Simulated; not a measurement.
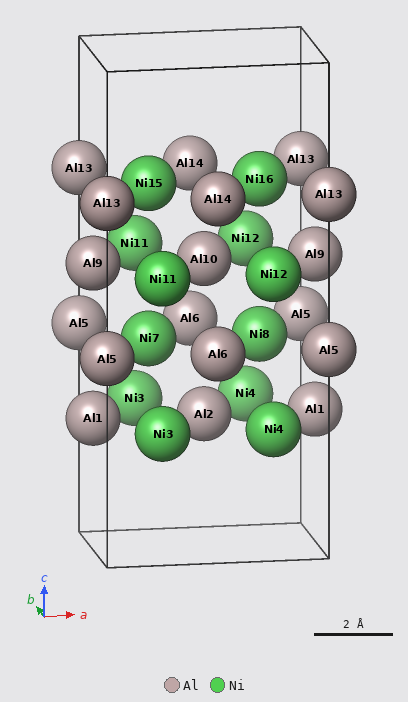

*The structure as given in the input (spheres-only view of the cell of the calculation, with the vacuum cut short, seen slightly off an axis; atoms are numbered from 1 in the order of the input). An atom can appear more than once, as a periodic image.*

## AlNi: geometry relaxation (part 1 of 3)

The run: geometry relaxation of AlNi (slab, 16 atoms in the cell). Method and program: DFT RPBE, scalar-relativistic, plane waves, PAW, no spin polarisation.

The structure derives from an entry of the Crystallography Open Database. The input holds or restrains some coordinates. Figures and captions count atoms from 1; the log counts them from 0 in places.

Output:
```
Engine: dft, aarch64-unknown-linux-gnu
Pseudopotentials: kind: paw
Pseudopotential: Al, paw, valence charge 3, recommended cutoff 420 eV (normal), Al.paw
Pseudopotential: Ni, paw, valence charge 18, recommended cutoff 420 eV (normal), Ni.paw
Functional definition: RPBE
  parameter kappa = 0.804
  parameter beta = 0.06672455060314922
  exchange = rpbe_x(kappa = kappa, mu = beta*pi^2/3)
  correlation = pbe_c(beta = beta)
Crystal: 16 atoms, lattice volume = 557.788 Å³
Basis set: ecut = 420 eV, 10847 PW (Γ), exchange–correlation on 80×60×320 points (8 copies of the dense FFT grid, shifted against one another)
Bands: 101, of which v1, the nominal top of the filled ones, is band 84 counted from 1 (83 counted from 0)
Symmetry: 8 space group operations
k-points: 12 of 35
Non-local potential: Al, projectors of the file, l = 0: 2, l = 1: 2, l = 2: 1
Non-local potential: Ni, projectors of the file, l = 0: 3, l = 1: 2, l = 2: 3, l = 3: 1
PAW form: soft (Blöchl's): semilocal exchange-correlation on the pseudo side does not see the compensation charge
PAW frozen core: Al, regenerated for the run's functional, and the local potential with it (the file was generated under x = pbe(κ = 0.804, μ = 0.2195149727645171), c = pbe(β = 0.06672455060314922))
PAW frozen core: Ni, regenerated for the run's functional, and the local potential with it (the file was generated under x = pbe(κ = 0.804, μ = 0.2195149727645171), c = pbe(β = 0.06672455060314922))
PAW one-centre angular grid: Al, 110 points (default); XC on 64 Gauss nodes
PAW one-centre angular grid: Ni, 590 points (default); XC on 64 Gauss nodes
Initial density: superposition of atomic densities (neutral atoms: chi_scale 0, normalization atom), corrected by the library's trained network
Initial wavefunctions: pseudopotential atomic-orbital guess
Functional: x = rpbe, c = pbe(β = 0.06672455060314922)
SCF iter   1: F=—  HF=-51087.112355 eV  |F-HF|=—  |Δ(HF+E_count)|=         —  Δρ=3.91e-3  dr2=1.55e-1  ethr=1.77e-3  p=-0.000 e·Å  D=-2.26e-14 V/Å  ΔV_dip=0.00 eV  dr2_dipole=8.83e-8  V_vac-E_F(+/−)=4.73/4.73 eV  ⟨swp⟩=9.9  Hψ=5866  notcnv=0  defer=8
efield: sawtooth ramp at fractional position 0.9500 (placed from the atoms, in the widest stretch of the axis that holds none; the zero of the levels goes with the place), width 0.1000; the density the first Hamiltonian is built on has a dipole p = -0.000 e·Å; the dipole correction subtracts the counter field D = -2.26e-14 V/Å, which shifts the + side's vacuum level by +0.00 eV against the − side's; the planar-averaged density in the ramp window peaks in size at 4.3e-5 e/Å³
preconditioner: auto → LDOS  [metal: Δε(μ)=0.027 eV  Ē_g=5.543 eV  σ=0.100 eV  W_gap=0.15  n_scr=118 (ndim 8)  ℏωp=16.0 eV  f_vac=0.569  D(μ)=12.26/eV (n_scr^D=78)  β→1.0]
SCF iter   2: F=—  HF=-51087.135372 eV  |F-HF|=—  |Δ(HF+E_count)|=   2.30e-2  Δρ=6.21e-3  dr2=1.29e-1  ethr=9.26e-5  p=-0.000 e·Å  D=-7.73e-6 V/Å  ΔV_dip=0.00 eV  dr2_dipole=1.05e-6  V_vac-E_F(+/−)=4.70/4.70 eV  ⟨swp⟩=3.1  Hψ=2619  notcnv=0  defer=116
SCF iter   3: F=—  HF=-51087.119568 eV  |F-HF|=—  |Δ(HF+E_count)|=   1.58e-2  Δρ=7.94e-4  dr2=4.08e-3  ethr=7.68e-5  p=-0.000 e·Å  D=-7.34e-6 V/Å  ΔV_dip=0.00 eV  dr2_dipole=1.26e-7  V_vac-E_F(+/−)=4.72/4.72 eV  ⟨swp⟩=2.0  Hψ=1722  notcnv=0  defer=116
SCF iter   4: F=—  HF=-51087.120321 eV  |F-HF|=—  |Δ(HF+E_count)|=   7.52e-4  Δρ=4.74e-4  dr2=1.94e-3  ethr=2.43e-6  p=-0.000 e·Å  D=-7.86e-6 V/Å  ΔV_dip=0.00 eV  dr2_dipole=1.09e-7  V_vac-E_F(+/−)=4.72/4.72 eV  ⟨swp⟩=2.8  Hψ=1776  notcnv=0  defer=116
SCF iter   5: F=—  HF=-51087.120403 eV  |F-HF|=—  |Δ(HF+E_count)|=   8.19e-5  Δρ=9.17e-5  dr2=9.76e-5  ethr=1.15e-6  p=-0.000 e·Å  D=-9.81e-7 V/Å  ΔV_dip=0.00 eV  dr2_dipole=3.64e-8  V_vac-E_F(+/−)=4.73/4.73 eV  ⟨swp⟩=1.4  Hψ=1168  notcnv=0  defer=116
SCF iter   6: F=-51087.120473 eV  HF=-51087.120480 eV  |F-HF|=7.47e-6  |Δ(HF+E_count)|=   7.74e-5  Δρ=7.18e-5  dr2=2.12e-5  ethr=1.34e-8  p=-0.000 e·Å  D=-2.89e-6 V/Å  ΔV_dip=0.00 eV  dr2_dipole=4.26e-9  V_vac-E_F(+/−)=4.73/4.73 eV  ⟨swp⟩=26.8  Hψ=15065  notcnv=0
SCF 1 converged in 6 iterations: F = -51087.120473 eV  dr2 = 2.12e-5
  greatest PAW one-centre occupation: 1.001 electrons in one spin orbital (limit 2), on the Ni atom at site 3 (counted from 0), in its partial waves of l = 1
relax step   1: F+E_penalty+E_count = -51087.12047258 eV  Δ(F+E_penalty+E_count) = +0.000e0 eV  max|allowed force component| = 5.621e-1 eV/Å  Δτ_max = 0.0000 Å  (6 SCF iters, dr2 threshold 2.25e-5 eV, accepted)
Initial density: handed on by an earlier stage of this run
Initial wavefunctions: those handed on with the density
iter 1 solved again at ethr=7.36e-5 eV; its pass at ethr=3.10e-3 eV (dr2=1.24e-1 eV) is discarded
SCF iter   1: F=—  HF=-51087.196521 eV  |F-HF|=—  |Δ(HF+E_count)|=         —  Δρ=2.73e-3  dr2=1.05e-1  ethr=7.36e-5  p=-0.000 e·Å  D=-1.98e-6 V/Å  ΔV_dip=0.00 eV  dr2_dipole=2.63e-2  V_vac-E_F(+/−)=4.72/4.72 eV  ⟨swp⟩=2.0  Hψ=3839  notcnv=0  defer=109
efield: sawtooth ramp at fractional position 0.9500 (handed on by an earlier solve), width 0.1000; the density the first Hamiltonian is built on has a dipole p = -0.000 e·Å; the dipole correction subtracts the counter field D = -1.98e-6 V/Å, which shifts the + side's vacuum level by +0.00 eV against the − side's; the planar-averaged density in the ramp window peaks in size at 7.6e-6 e/Å³
preconditioner: auto → LDOS  [metal: Δε(μ)=0.011 eV  Ē_g=5.556 eV  σ=0.100 eV  W_gap=0.06  n_scr=118 (ndim 8)  ℏωp=16.0 eV  f_vac=0.570  D(μ)=12.45/eV (n_scr^D=78)  β→1.0]
SCF iter   2: F=—  HF=-51087.191776 eV  |F-HF|=—  |Δ(HF+E_count)|=   4.74e-3  Δρ=1.73e-3  dr2=2.63e-2  ethr=6.23e-5  p=0.008 e·Å  D=2.63e-3 V/Å  ΔV_dip=-0.06 eV  dr2_dipole=6.57e-4  V_vac-E_F(+/−)=4.66/4.72 eV  ⟨swp⟩=2.0  Hψ=1850  notcnv=0  defer=109
SCF iter   3: F=—  HF=-51087.187764 eV  |F-HF|=—  |Δ(HF+E_count)|=   4.01e-3  Δρ=1.72e-3  dr2=1.64e-2  ethr=1.56e-5  p=0.005 e·Å  D=1.72e-3 V/Å  ΔV_dip=-0.04 eV  dr2_dipole=2.52e-3  V_vac-E_F(+/−)=4.68/4.72 eV  ⟨swp⟩=2.2  Hψ=1892  notcnv=0  defer=109
SCF iter   4: F=—  HF=-51087.187090 eV  |F-HF|=—  |Δ(HF+E_count)|=   6.74e-4  Δρ=3.78e-4  dr2=2.01e-3  ethr=9.79e-6  p=0.005 e·Å  D=1.69e-3 V/Å  ΔV_dip=-0.04 eV  dr2_dipole=5.07e-4  V_vac-E_F(+/−)=4.69/4.73 eV  ⟨swp⟩=2.0  Hψ=1400  notcnv=0  defer=112
SCF iter   5: F=—  HF=-51087.187036 eV  |F-HF|=—  |Δ(HF+E_count)|=   5.44e-5  Δρ=1.01e-4  dr2=1.43e-4  ethr=1.20e-6  p=0.006 e·Å  D=1.91e-3 V/Å  ΔV_dip=-0.04 eV  dr2_dipole=3.87e-5  V_vac-E_F(+/−)=4.68/4.73 eV  ⟨swp⟩=2.0  Hψ=1724  notcnv=0  defer=113
SCF iter   6: F=-51087.187144 eV  HF=-51087.187125 eV  |F-HF|=1.92e-5  |Δ(HF+E_count)|=   8.93e-5  Δρ=4.93e-5  dr2=1.05e-5  ethr=1.18e-8  p=0.006 e·Å  D=1.95e-3 V/Å  ΔV_dip=-0.05 eV  dr2_dipole=3.28e-7  V_vac-E_F(+/−)=4.68/4.73 eV  ⟨swp⟩=21.1  Hψ=13665  notcnv=0
SCF 2 converged in 6 iterations: F = -51087.187144 eV  dr2 = 1.05e-5
relax step   2: F+E_penalty+E_count = -51087.18714445 eV  Δ(F+E_penalty+E_count) = -6.667e-2 eV  max|allowed force component| = 3.237e-1 eV/Å  Δτ_max = 0.0530 Å  (6 SCF iters, dr2 threshold 1.97e-5 eV, accepted)
SCF iter   1: F=—  HF=-51087.238529 eV  |F-HF|=—  |Δ(HF+E_count)|=         —  Δρ=3.23e-3  dr2=1.96e-1  ethr=1.07e-3  p=0.006 e·Å  D=1.95e-3 V/Å  ΔV_dip=-0.05 eV  dr2_dipole=5.65e-2  V_vac-E_F(+/−)=4.67/4.72 eV  ⟨swp⟩=3.8  Hψ=2591  notcnv=0  defer=111
efield: sawtooth ramp at fractional position 0.9500 (handed on by an earlier solve), width 0.1000; the density the first Hamiltonian is built on has a dipole p = 0.006 e·Å; the dipole correction subtracts the counter field D = 1.95e-3 V/Å, which shifts the + side's vacuum level by -0.05 eV against the − side's; the planar-averaged density in the ramp window peaks in size at 4.5e-6 e/Å³
preconditioner: auto → LDOS  [metal: Δε(μ)=0.032 eV  Ē_g=5.553 eV  σ=0.100 eV  W_gap=0.18  n_scr=118 (ndim 8)  ℏωp=16.0 eV  f_vac=0.571  D(μ)=12.56/eV (n_scr^D=78)  β→1.0]
SCF iter   2: F=—  HF=-51087.225316 eV  |F-HF|=—  |Δ(HF+E_count)|=   1.32e-2  Δρ=1.77e-3  dr2=2.73e-2  ethr=1.17e-4  p=0.018 e·Å  D=5.77e-3 V/Å  ΔV_dip=-0.13 eV  dr2_dipole=6.07e-7  V_vac-E_F(+/−)=4.59/4.72 eV  ⟨swp⟩=2.1  Hψ=2077  notcnv=0  defer=116
SCF iter   3: F=—  HF=-51087.220272 eV  |F-HF|=—  |Δ(HF+E_count)|=   5.04e-3  Δρ=1.63e-3  dr2=1.44e-2  ethr=1.63e-5  p=0.015 e·Å  D=4.73e-3 V/Å  ΔV_dip=-0.11 eV  dr2_dipole=2.05e-3  V_vac-E_F(+/−)=4.61/4.72 eV  ⟨swp⟩=2.8  Hψ=1843  notcnv=0  defer=116
SCF iter   4: F=—  HF=-51087.219411 eV  |F-HF|=—  |Δ(HF+E_count)|=   8.62e-4  Δρ=6.20e-4  dr2=2.48e-3  ethr=8.55e-6  p=0.015 e·Å  D=4.77e-3 V/Å  ΔV_dip=-0.11 eV  dr2_dipole=3.61e-4  V_vac-E_F(+/−)=4.61/4.72 eV  ⟨swp⟩=2.1  Hψ=1622  notcnv=0  defer=116
SCF iter   5: F=—  HF=-51087.219677 eV  |F-HF|=—  |Δ(HF+E_count)|=   2.67e-4  Δρ=1.29e-4  dr2=2.29e-4  ethr=1.48e-6  p=0.015 e·Å  D=4.94e-3 V/Å  ΔV_dip=-0.11 eV  dr2_dipole=6.30e-5  V_vac-E_F(+/−)=4.61/4.72 eV  ⟨swp⟩=2.0  Hψ=1664  notcnv=0  defer=116
SCF iter   6: F=—  HF=-51087.219774 eV  |F-HF|=—  |Δ(HF+E_count)|=   9.67e-5  Δρ=8.05e-5  dr2=3.28e-5  ethr=1.36e-7  p=0.015 e·Å  D=4.96e-3 V/Å  ΔV_dip=-0.12 eV  dr2_dipole=2.65e-6  V_vac-E_F(+/−)=4.61/4.72 eV  ⟨swp⟩=2.0  Hψ=1562  notcnv=0  defer=116
iter 7 did not close the SCF: its close was put off until two iterations running show no level that it waits for move by more than its bar (scf_convergence_deferred on its scf_iter line)
SCF iter   7: F=-51087.219796 eV  HF=-51087.219800 eV  |F-HF|=3.38e-6  |Δ(HF+E_count)|=   2.57e-5  Δρ=2.21e-5  dr2=4.27e-6  ethr=3.90e-9  p=0.015 e·Å  D=4.94e-3 V/Å  ΔV_dip=-0.11 eV  dr2_dipole=8.21e-7  V_vac-E_F(+/−)=4.61/4.72 eV  ⟨swp⟩=22.3  Hψ=13816  notcnv=0
iter 8 did not close the SCF: its close was put off until two iterations running show no level that it waits for move by more than its bar (scf_convergence_deferred on its scf_iter line)
SCF iter   8: F=-51087.219801 eV  HF=-51087.219800 eV  |F-HF|=9.19e-8  |Δ(HF+E_count)|=   8.33e-7  Δρ=5.36e-6  dr2=3.17e-7  ethr=2.54e-9  p=0.015 e·Å  D=4.93e-3 V/Å  ΔV_dip=-0.11 eV  dr2_dipole=7.23e-8  V_vac-E_F(+/−)=4.61/4.72 eV  ⟨swp⟩=12.6  Hψ=10148  notcnv=0
SCF iter   9: F=-51087.219801 eV  HF=-51087.219801 eV  |F-HF|=4.84e-9  |Δ(HF+E_count)|=   3.18e-7  Δρ=5.31e-6  dr2=1.36e-7  ethr=1.88e-10  p=0.015 e·Å  D=4.92e-3 V/Å  ΔV_dip=-0.11 eV  dr2_dipole=1.05e-10  V_vac-E_F(+/−)=4.61/4.72 eV  ⟨swp⟩=12.0  Hψ=9708  notcnv=0
SCF 3 converged in 9 iterations: F = -51087.219801 eV  dr2 = 1.36e-7
relax step   3: F+E_penalty+E_count = -51087.21980075 eV  Δ(F+E_penalty+E_count) = -3.266e-2 eV  max|allowed force component| = 5.223e-2 eV/Å  Δτ_max = 0.0651 Å  (9 SCF iters, dr2 threshold 6.55e-6 eV, accepted)
SCF iter   1: F=—  HF=-51087.221060 eV  |F-HF|=—  |Δ(HF+E_count)|=         —  Δρ=7.20e-4  dr2=6.33e-3  ethr=4.13e-5  p=0.015 e·Å  D=4.92e-3 V/Å  ΔV_dip=-0.11 eV  dr2_dipole=6.74e-4  V_vac-E_F(+/−)=4.61/4.72 eV  ⟨swp⟩=2.0  Hψ=2182  notcnv=0  defer=116
efield: sawtooth ramp at fractional position 0.9500 (handed on by an earlier solve), width 0.1000; the density the first Hamiltonian is built on has a dipole p = 0.015 e·Å; the dipole correction subtracts the counter field D = 4.92e-3 V/Å, which shifts the + side's vacuum level by -0.11 eV against the − side's; the planar-averaged density in the ramp window peaks in size at 3.4e-6 e/Å³
preconditioner: auto → LDOS  [metal: Δε(μ)=0.026 eV  Ē_g=5.543 eV  σ=0.100 eV  W_gap=0.14  n_scr=118 (ndim 8)  ℏωp=16.0 eV  f_vac=0.569  D(μ)=12.96/eV (n_scr^D=90)  β→1.0]
SCF iter   2: F=—  HF=-51087.220718 eV  |F-HF|=—  |Δ(HF+E_count)|=   3.42e-4  Δρ=6.95e-4  dr2=4.16e-3  ethr=3.77e-6  p=0.014 e·Å  D=4.50e-3 V/Å  ΔV_dip=-0.10 eV  dr2_dipole=1.17e-4  V_vac-E_F(+/−)=4.62/4.73 eV  ⟨swp⟩=3.0  Hψ=2218  notcnv=0  defer=116
SCF iter   3: F=—  HF=-51087.220038 eV  |F-HF|=—  |Δ(HF+E_count)|=   6.80e-4  Δρ=3.55e-4  dr2=8.82e-4  ethr=2.48e-6  p=0.014 e·Å  D=4.70e-3 V/Å  ΔV_dip=-0.11 eV  dr2_dipole=1.54e-4  V_vac-E_F(+/−)=4.62/4.73 eV  ⟨swp⟩=2.0  Hψ=1702  notcnv=0  defer=116
SCF iter   4: F=—  HF=-51087.220020 eV  |F-HF|=—  |Δ(HF+E_count)|=   1.79e-5  Δρ=1.03e-4  dr2=1.16e-4  ethr=5.25e-7  p=0.015 e·Å  D=4.73e-3 V/Å  ΔV_dip=-0.11 eV  dr2_dipole=2.86e-5  V_vac-E_F(+/−)=4.62/4.73 eV  ⟨swp⟩=2.1  Hψ=1561  notcnv=0  defer=116
SCF iter   5: F=—  HF=-51087.220020 eV  |F-HF|=—  |Δ(HF+E_count)|=   3.12e-7  Δρ=2.67e-5  dr2=7.86e-6  ethr=6.92e-8  p=0.015 e·Å  D=4.73e-3 V/Å  ΔV_dip=-0.11 eV  dr2_dipole=2.03e-6  V_vac-E_F(+/−)=4.62/4.72 eV  ⟨swp⟩=1.9  Hψ=1580  notcnv=0  defer=116
SCF iter   6: F=—  HF=-51087.220403 eV  |F-HF|=—  |Δ(HF+E_count)|=   3.83e-4  Δρ=1.25e-5  dr2=8.02e-7  ethr=4.68e-9  p=0.015 e·Å  D=4.73e-3 V/Å  ΔV_dip=-0.11 eV  dr2_dipole=1.01e-7  V_vac-E_F(+/−)=4.62/4.72 eV  ⟨swp⟩=2.2  Hψ=1736  notcnv=0  defer=116
SCF iter   7: F=—  HF=-51087.220407 eV  |F-HF|=—  |Δ(HF+E_count)|=   3.37e-6  Δρ=5.18e-6  dr2=1.05e-7  ethr=4.78e-10  p=0.015 e·Å  D=4.73e-3 V/Å  ΔV_dip=-0.11 eV  dr2_dipole=7.27e-9  V_vac-E_F(+/−)=4.62/4.72 eV  ⟨swp⟩=2.0  Hψ=1701  notcnv=0  defer=116
SCF iter   8: F=-51087.220408 eV  HF=-51087.220408 eV  |F-HF|=2.69e-8  |Δ(HF+E_count)|=   1.12e-6  Δρ=2.06e-6  dr2=3.58e-8  ethr=5.95e-11  p=0.015 e·Å  D=4.73e-3 V/Å  ΔV_dip=-0.11 eV  dr2_dipole=7.34e-9  V_vac-E_F(+/−)=4.62/4.72 eV  ⟨swp⟩=19.2  Hψ=10528  notcnv=0
SCF 4 converged in 8 iterations: F = -51087.220408 eV  dr2 = 3.58e-8
relax step   4: F+E_penalty+E_count = -51087.22040768 eV  Δ(F+E_penalty+E_count) = -6.069e-4 eV  max|allowed force component| = 1.818e-2 eV/Å  Δτ_max = 0.0127 Å  (8 SCF iters, accepted)
```

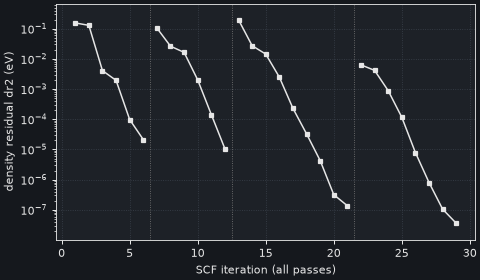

*Convergence of the self-consistent field: density residual dr2 against the SCF iteration. The dotted lines part the SCF passes of the relaxation: geometry steps, rejected trials and re-solves on a re-selected basis.*

The passes take 6, 6, 9 and 8 iterations.

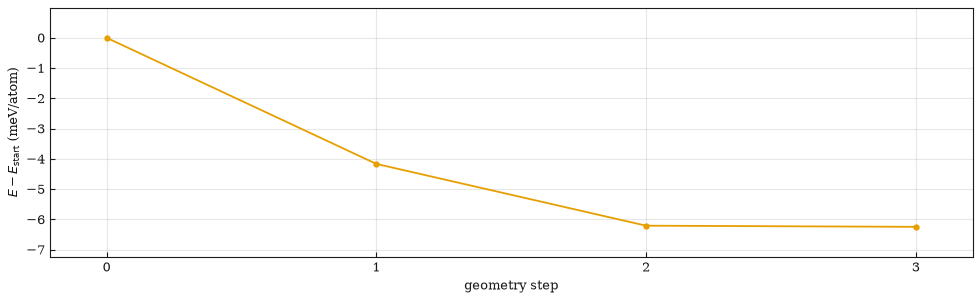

*Progress of the restrained relaxation, step by step (the first geometry is step 0 here and step 1 in the log).*

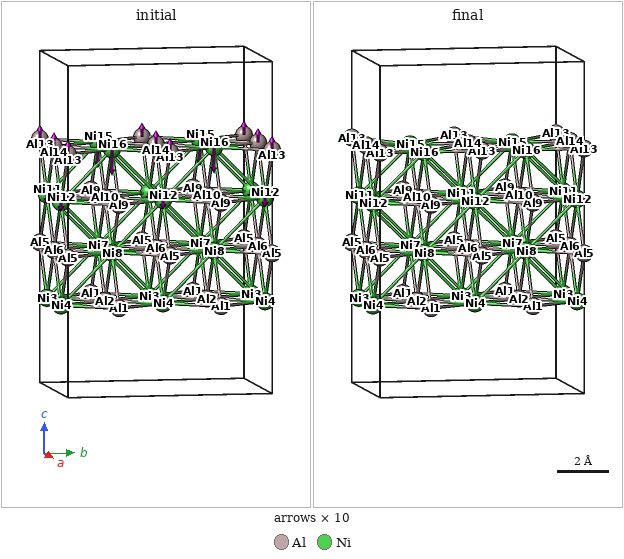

*Before (left) and after (right) the restrained relaxation, at one scale (ball-and-stick view of the 1 × 2 repeat of the cell, with the vacuum cut short, seen slightly off an axis). The pink arrows give the displacements, magnified 10 times.*

The largest moves, 0.11 Å, are those of Ni15 and Ni16. Largest moves by element: Ni 0.11 Å, Al 0.06 Å. The cell doesn't change. Among the contacts that change: Al10–Ni15 2.526 → 2.438 Å, Ni11–Al13 2.526 → 2.606 Å, Ni11–Ni15 2.916 → 2.870 Å, Al5–Ni11 2.526 → 2.493 Å. Among the angles that change: Ni15–Al14–Ni16 180.0° → 172.6°, Ni11–Al14–Ni16 109.5° → 105.6°, Ni11–Al14–Ni12 70.5° → 68.1°. The energy falls by 6.2 meV per atom in 3 geometry steps. The largest force component left free by the constraints goes from 0.56 to 0.018 eV/Å. (Atoms are counted from 1 in the order of the input.)

```
WARN: The input density's exchange-correlation potential varies sharply where the density is thin. Do not read a vacuum level from v_tot or v_xc, or from such a field of the output density. On a cell that repeats whose density bears no net charge and no dipole along the vacuum's axis use v_es (v_loc + v_h of the components); under efield.dipole_correction with no amplitude use v_es + v_field, which holds any external_charges[].barrier, or the levels of the report's work_function block, which leave it out; under a non-zero efield.amplitude the vacuum is tilted and has no level; on a cell that repeats and bears such a dipole with no correction it is tilted too, and efield.dipole_correction with no amplitude gives each side of its ramp a level where efield: is served; in a cell that repeats whose density bears a net charge (total_charge, or a fill off its count) it is curved and has none; of a slab under crystal.periodic whose density bears no net charge use v_es, which has a level on each side, short of where the two are joined; of another it falls or rises all the way out and has none; of a slab beside external_charges read slab_vacuum_level instead, which it has where they leave it neutral. The grid or the basis barely resolves most such structure, and the values can differ between equally converged runs; as a rule a tighter scf.convergence.dr2_threshold does not remove it. Where the density itself ripples (under the LDA too) a higher basis.ecutwfc lessens it. The files hold the spikes' plane waves up to the density's cutoff. Files: v_tot and the like, and their columns of v_z.tsv (output.write_potential); v_xc and the like, and their columns of v_comp_z.tsv (output.write_potential_components); where files of the output density stand in their place, no point of their own thin density is over the threshold below, and this is of outcome.potential() and, of a run that writes arrays (npy), the arrays of these names. Measured: with its Gaussian average of σ = 0.25 Å subtracted twice, the exchange-correlation potential is over 0.1 eV at 60 of the grid points where the equally averaged density (valence and model cores) is under 1e-3 e/Å³, and 0.157 eV at the most among them, at an averaged density of 1.2e-7 e/Å³. See output.write_potential in the manual, Limitations
SCF converged after 8 iterations
Free energy (F): -51087.220408 eV
Harris-Foulkes:  -51087.220408 eV  (|F-HF|=2.69e-8)
Internal energy: -51087.155883 eV  (E = F + TS)
E sigma→0 (E₀):  -51087.188145 eV
Entropy (-TS):   -0.064525 eV (-4.033 meV/atom)
Fermi energy:    1.817711 eV
Dipole field:    D = 0.004656 V/Å  (p = 0.014353 e·Å, saw-weighted, corrected)
Work function:   Φ+ = 4.6162 eV   Φ− = 4.7242 eV
Levels:          The Fermi level and band energies are counted from a zero that moves with the ramp; work functions are not
```

Time and hardware: the RPBE relaxation behind this (16 atoms in its input) needed 4.3 min of wall time on 2 threads of Arm Neoverse V1, with a peak memory of 1.2 GiB. Command: `dft run input.yaml --threads 2 --pin off --max-ram 5120MiB --backend cpu --events-out ev --progress --plain --runs-dir out`. The host was shared, so the time is rough. The program was a development build.
